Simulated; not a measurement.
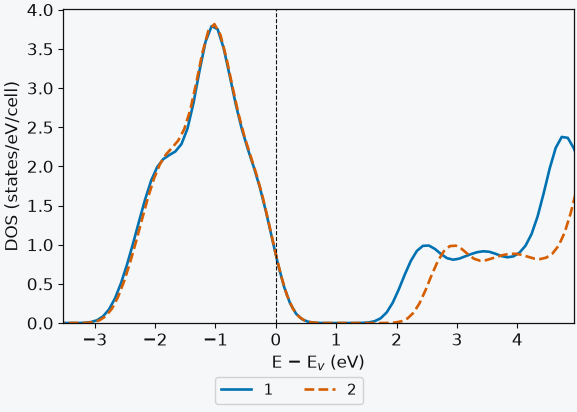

Total densities of states of zincblende YN, space group F-43m, 2 atoms in the primitive cell (cubic a = 5.296 Å), by two methods on the same cell. The DOS curves are built from the levels of the k mesh with Gaussians 0.55 eV wide, which also blur the band edges; ripples of that width can come from the mesh. Each is counted from its own valence-band top.

Q: Which curve is which? The methods: PBEsol, r2SCAN.

A: 1 is PBEsol; 2 is r2SCAN. PBEsol gives a gap of 1.93 eV and r2SCAN gives a gap of 2.46 eV.

Settings. PBEsol: built-in PAW, no spin polarisation, no spin-orbit coupling, 9×9×9 k mesh, 420 eV cutoff, Fermi-Dirac smearing of 0.05 eV. r2SCAN: built-in PAW, no spin polarisation, no spin-orbit coupling, 9×9×9 k mesh, 500 eV cutoff, Fermi-Dirac smearing of 0.05 eV.

Gaps are the smallest over all k points computed. The cell is at −4 GPa in PBEsol and −2 GPa in r2SCAN. The k mesh misses the band edges, so the gap on the mesh is wider than the one along the path. The PAW data sets were made with another functional. LDA, GGA and most meta-GGA functionals understate gaps. The usual form of YN is rocksalt.

Wall-clock times with 2 atoms in the input: PBEsol band structure, 2.7 s on 2 threads of Arm Neoverse V1; r2SCAN band structure, 6.9 s on 2 threads of Arm Neoverse V2. The times give a sense of scale, and aren't a controlled comparison. The hosts were shared, and the program was a development build.
